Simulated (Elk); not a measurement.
# Density-of-states calculation, with input and output: NaBi (part 2 of 2)

NaBi (P4/mmm, 4 atoms in the cell); DFT, LDA (Perdew-Wang), all-electron APW+lo, core hole, Dirac cores, scalar-relativistic bands, no spin polarisation (Elk 11.2.3 (patched build)); R·Gmax 7, 6×6×6 k-mesh. The structure derives from a Materials Project entry. It belongs to a series of runs on one base structure; here: hole of 0.5 electron in 2p3/2 of atom 1 (Na).

Geometry of the input (Å; fractional positions):
```
0.0000  3.4052  4.8671
3.4052  0.0000  4.8671
3.4052  3.4052  0.0000
Na 0.2500  0.2500  0.2500
Na 0.7500  0.7500  0.7500
Bi 0.0000  0.0000  0.0000
Bi 0.5000  0.5000  0.5000
```

## INFO.OUT, continued
```
Charges :
 core                        :    151.5000000
 valence                     :    36.50000000
 interstitial                :    4.255874907
 muffin-tins (core leakage)
  species : 1 (Na_h1)
   atom 1                    :    9.755438855     (  0.2762518007E-01)
  species : 2 (Na)
   atom 1                    :    10.15185589     (  0.4738270309E-01)
  species : 3 (Bi)
   atom 1                    :    81.91841517     (  0.2039134467E-03)
   atom 2                    :    81.91841517     (  0.2039134467E-03)
 total in muffin-tins        :    183.7441251
 total calculated charge     :    187.9244747
 total charge                :    188.0000000
 error                       :   0.7552525735E-01

RMS change in Kohn-Sham potential (target) :   0.2995399154E-01 (  0.1000000000E-05)
Absolute change in total energy (target)   :   0.1809285324E-01 (  0.1000000000E-04)

[... loops left out ...]

┌──────────────────┐
│ Loop number : 16 │
└──────────────────┘

Energies :
 Fermi                       :     0.14666956032084
 sum of occupied eigenvalues :     -26914.786046337
 electron kinetic            :      50773.010117247
 core electron kinetic       :      50446.234908717
 Coulomb                     :     -93434.787476531
 Coulomb potential           :     -76624.098917386
 nuclear-nuclear             :     -2852.1423931869
 electron-nuclear            :     -104583.29668399
 Hartree                     :      14000.651600645
 Madelung                    :     -55122.738017838
 xc potential                :     -1063.6972461988
 exchange                    :     -782.16855882510
 correlation                 :     -19.107013803588
 electron entropic           :    -0.17106534689067E-02
 total energy                :     -43463.054642566

Charges :
 core                        :    151.5000000
 valence                     :    36.50000000
 interstitial                :    4.330387325
 muffin-tins (core leakage)
  species : 1 (Na_h1)
   atom 1                    :    9.788097607     (  0.2536646041E-01)
  species : 2 (Na)
   atom 1                    :    10.16672061     (  0.4444429883E-01)
  species : 3 (Bi)
   atom 1                    :    81.85739723     (  0.1968231398E-03)
   atom 2                    :    81.85739723     (  0.1968231398E-03)
 total in muffin-tins        :    183.6696127
 total calculated charge     :    187.9296857
 total charge                :    188.0000000
 error                       :   0.7031430072E-01

RMS change in Kohn-Sham potential (target) :   0.5222079235E-08 (  0.1000000000E-05)
Absolute change in total energy (target)   :   0.5679372407E-05 (  0.1000000000E-04)

Convergence targets achieved

┌──────────────────┐
│ Loop number : 17 │
└──────────────────┘

Energies :
 Fermi                       :     0.14666955855656
 sum of occupied eigenvalues :     -26914.786046498
 electron kinetic            :      50773.010117217
 core electron kinetic       :      50446.234908826
 Coulomb                     :     -93434.787476628
 Coulomb potential           :     -76624.098917552
 nuclear-nuclear             :     -2852.1423931869
 electron-nuclear            :     -104583.29668412
 Hartree                     :      14000.651600676
 Madelung                    :     -55122.738017852
 xc potential                :     -1063.6972461633
 exchange                    :     -782.16855882679
 correlation                 :     -19.107013803606
 electron entropic           :    -0.17106534016627E-02
 total energy                :     -43463.054642695

Charges :
 core                        :    151.5000000
 valence                     :    36.50000000
 interstitial                :    4.330387326
 muffin-tins (core leakage)
  species : 1 (Na_h1)
   atom 1                    :    9.788097601     (  0.2536646018E-01)
  species : 2 (Na)
   atom 1                    :    10.16672061     (  0.4444429857E-01)
  species : 3 (Bi)
   atom 1                    :    81.85739723     (  0.1968231410E-03)
   atom 2                    :    81.85739723     (  0.1968231410E-03)
 total in muffin-tins        :    183.6696127
 total calculated charge     :    187.9296857
 total charge                :    188.0000000
 error                       :   0.7031430023E-01

┌──────────────────────────────┐
│ Self-consistent loop stopped │
└──────────────────────────────┘

Warning : the lowest level lies among the core levels :   -2.020164934     -0.7547381502

Warning : core states of species 1 leak from the muffin-tin :   0.2536646018E-01

Warning : core states of species 2 leak from the muffin-tin :   0.4444429857E-01

Warning : core states of species 3 leak from the muffin-tin :   0.1968231410E-03

Wrote STATE.OUT
```

## File EVALCORE.OUT
```
Species :    1 (Na_h1), atom :    1
 n =  1, l =  0, k =  1 :   -37.81675809
 n =  2, l =  1, k =  1 :   -1.013680553
 n =  2, l =  1, k =  2 :   -1.006723488

Species :    2 (Na), atom :    1
 n =  1, l =  0, k =  1 :   -37.47461474
 n =  2, l =  1, k =  1 :  -0.7613006409
 n =  2, l =  1, k =  2 :  -0.7547381502

Species :    3 (Bi), atom :    1
 n =  1, l =  0, k =  1 :   -3323.749655
 n =  2, l =  0, k =  1 :   -596.4422564
 n =  2, l =  1, k =  1 :   -573.1381001
 n =  2, l =  1, k =  2 :   -487.9612227
 n =  3, l =  0, k =  1 :   -143.6985171
 n =  3, l =  1, k =  1 :   -133.1592592
 n =  3, l =  1, k =  2 :   -114.0909887
 n =  3, l =  2, k =  2 :   -96.78900884
 n =  3, l =  2, k =  3 :   -92.74417361
 n =  4, l =  0, k =  1 :   -32.70429792
 n =  4, l =  1, k =  1 :   -28.12499019
 n =  4, l =  1, k =  2 :   -23.41616338
 n =  4, l =  2, k =  2 :   -15.96068170
 n =  4, l =  2, k =  3 :   -15.08190069
 n =  4, l =  3, k =  3 :   -5.394728422
 n =  4, l =  3, k =  4 :   -5.192765030
 n =  5, l =  0, k =  1 :   -5.468822813
 n =  5, l =  1, k =  1 :   -3.875513514
 n =  5, l =  1, k =  2 :   -2.960172085

Species :    3 (Bi), atom :    2
 n =  1, l =  0, k =  1 :   -3323.749655
 n =  2, l =  0, k =  1 :   -596.4422564
 n =  2, l =  1, k =  1 :   -573.1381001
 n =  2, l =  1, k =  2 :   -487.9612227
 n =  3, l =  0, k =  1 :   -143.6985171
 n =  3, l =  1, k =  1 :   -133.1592592
 n =  3, l =  1, k =  2 :   -114.0909887
 n =  3, l =  2, k =  2 :   -96.78900884
 n =  3, l =  2, k =  3 :   -92.74417361
 n =  4, l =  0, k =  1 :   -32.70429792
 n =  4, l =  1, k =  1 :   -28.12499019
 n =  4, l =  1, k =  2 :   -23.41616338
 n =  4, l =  2, k =  2 :   -15.96068170
 n =  4, l =  2, k =  3 :   -15.08190069
 n =  4, l =  3, k =  3 :   -5.394728422
 n =  4, l =  3, k =  4 :   -5.192765030
 n =  5, l =  0, k =  1 :   -5.468822813
 n =  5, l =  1, k =  1 :   -3.875513514
 n =  5, l =  1, k =  2 :   -2.960172085
```

## File LINENGY.OUT
```
Species : 1 (Na_h1), atom : 1
 APW functions :
  l = 0, energy derivative = 0 :   0.1500000000
  l = 1, energy derivative = 0 :   0.1500000000
  l = 2, energy derivative = 0 :   0.1500000000
  l = 3, energy derivative = 0 :   0.1500000000
  l = 4, energy derivative = 0 :   0.1500000000
  l = 5, energy derivative = 0 :   0.1500000000
  l = 6, energy derivative = 0 :   0.1500000000
  l = 7, energy derivative = 0 :   0.1500000000
  l = 8, energy derivative = 0 :   0.1500000000
 local-orbital functions :
  l.o. = 1, l = 0, energy derivative = 0 :   0.1500000000
  l.o. = 1, l = 0, energy derivative = 1 :   0.1500000000
  l.o. = 2, l = 1, energy derivative = 0 :   0.1500000000
  l.o. = 2, l = 1, energy derivative = 1 :   0.1500000000
  l.o. = 3, l = 0, energy derivative = 0 :   0.1500000000
  l.o. = 3, l = 0, energy derivative = 0 :   -2.020248910

Species : 2 (Na), atom : 1
 APW functions :
  l = 0, energy derivative = 0 :   0.1500000000
  l = 1, energy derivative = 0 :   0.1500000000
  l = 2, energy derivative = 0 :   0.1500000000
  l = 3, energy derivative = 0 :   0.1500000000
  l = 4, energy derivative = 0 :   0.1500000000
  l = 5, energy derivative = 0 :   0.1500000000
  l = 6, energy derivative = 0 :   0.1500000000
  l = 7, energy derivative = 0 :   0.1500000000
  l = 8, energy derivative = 0 :   0.1500000000
 local-orbital functions :
  l.o. = 1, l = 0, energy derivative = 0 :   0.1500000000
  l.o. = 1, l = 0, energy derivative = 1 :   0.1500000000
  l.o. = 2, l = 1, energy derivative = 0 :   0.1500000000
  l.o. = 2, l = 1, energy derivative = 1 :   0.1500000000
  l.o. = 3, l = 0, energy derivative = 0 :   0.1500000000
  l.o. = 3, l = 0, energy derivative = 0 :   -1.767425082

Species : 3 (Bi), atom : 1
 APW functions :
  l = 0, energy derivative = 0 :   0.1500000000
  l = 1, energy derivative = 0 :   0.1500000000
  l = 2, energy derivative = 0 :   0.1500000000
  l = 3, energy derivative = 0 :   0.1500000000
  l = 4, energy derivative = 0 :   0.1500000000
  l = 5, energy derivative = 0 :   0.1500000000
  l = 6, energy derivative = 0 :   0.1500000000
  l = 7, energy derivative = 0 :   0.1500000000
  l = 8, energy derivative = 0 :   0.1500000000
 local-orbital functions :
  l.o. = 1, l = 0, energy derivative = 0 :   0.1500000000
  l.o. = 1, l = 0, energy derivative = 1 :   0.1500000000
  l.o. = 2, l = 1, energy derivative = 0 :   0.1500000000
  l.o. = 2, l = 1, energy derivative = 1 :   0.1500000000
  l.o. = 3, l = 2, energy derivative = 0 :   0.1500000000
  l.o. = 3, l = 2, energy derivative = 1 :   0.1500000000
  l.o. = 4, l = 2, energy derivative = 0 :   0.1500000000
  l.o. = 4, l = 2, energy derivative = 0 :  -0.6747060224
  l.o. = 5, l = 0, energy derivative = 0 :   0.1500000000
  l.o. = 5, l = 0, energy derivative = 0 :  -0.1721164809

Species : 3 (Bi), atom : 2
 APW functions :
  l = 0, energy derivative = 0 :   0.1500000000
  l = 1, energy derivative = 0 :   0.1500000000
  l = 2, energy derivative = 0 :   0.1500000000
  l = 3, energy derivative = 0 :   0.1500000000
  l = 4, energy derivative = 0 :   0.1500000000
  l = 5, energy derivative = 0 :   0.1500000000
  l = 6, energy derivative = 0 :   0.1500000000
  l = 7, energy derivative = 0 :   0.1500000000
  l = 8, energy derivative = 0 :   0.1500000000
 local-orbital functions :
  l.o. = 1, l = 0, energy derivative = 0 :   0.1500000000
  l.o. = 1, l = 0, energy derivative = 1 :   0.1500000000
  l.o. = 2, l = 1, energy derivative = 0 :   0.1500000000
  l.o. = 2, l = 1, energy derivative = 1 :   0.1500000000
  l.o. = 3, l = 2, energy derivative = 0 :   0.1500000000
  l.o. = 3, l = 2, energy derivative = 1 :   0.1500000000
  l.o. = 4, l = 2, energy derivative = 0 :   0.1500000000
  l.o. = 4, l = 2, energy derivative = 0 :  -0.6747060224
  l.o. = 5, l = 0, energy derivative = 0 :   0.1500000000
  l.o. = 5, l = 0, energy derivative = 0 :  -0.1721164809
```

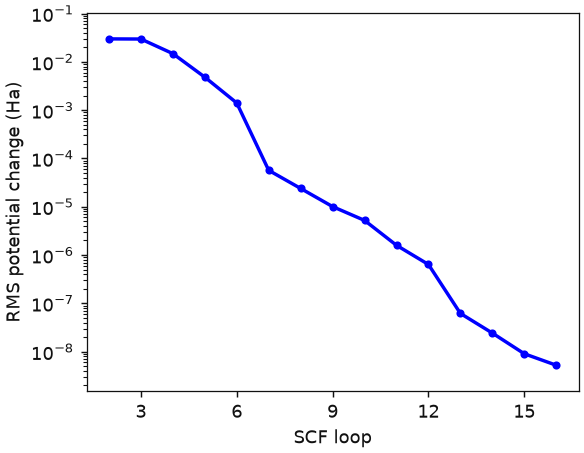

*Convergence of the self-consistent field: RMS potential change against the SCF loop.*

The residual falls at every step.

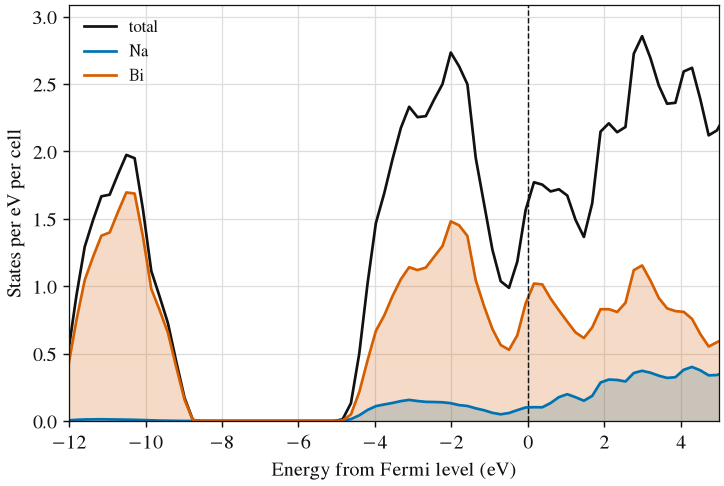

*Density of states (resolved by atom and angular momentum inside the muffin-tin spheres), with energies from the Fermi level.*

## Key numbers

- outcome: converged
- space group (tolerance 0.01 Å): P4/mmm (123)
- total energy: −43463.054643 hartree
- Fermi energy: 0.146670 hartree
- hardware: 1 thread of Arm Neoverse V1, 24 GiB of memory available, shared host
- wall time: 34 s
- peak memory: 0.09 GiB

## Notes

Warnings of the run: the lowest level lies among the core levels :   -2.020164934     -0.7547381502 is it the species file's wish, or a core state in the basis a second time?; core states of species 1 leak from the muffin-tin; core states of species 2 leak from the muffin-tin; core states of species 3 leak from the muffin-tin. Spin–orbit coupling is left out, which matters for Bi.
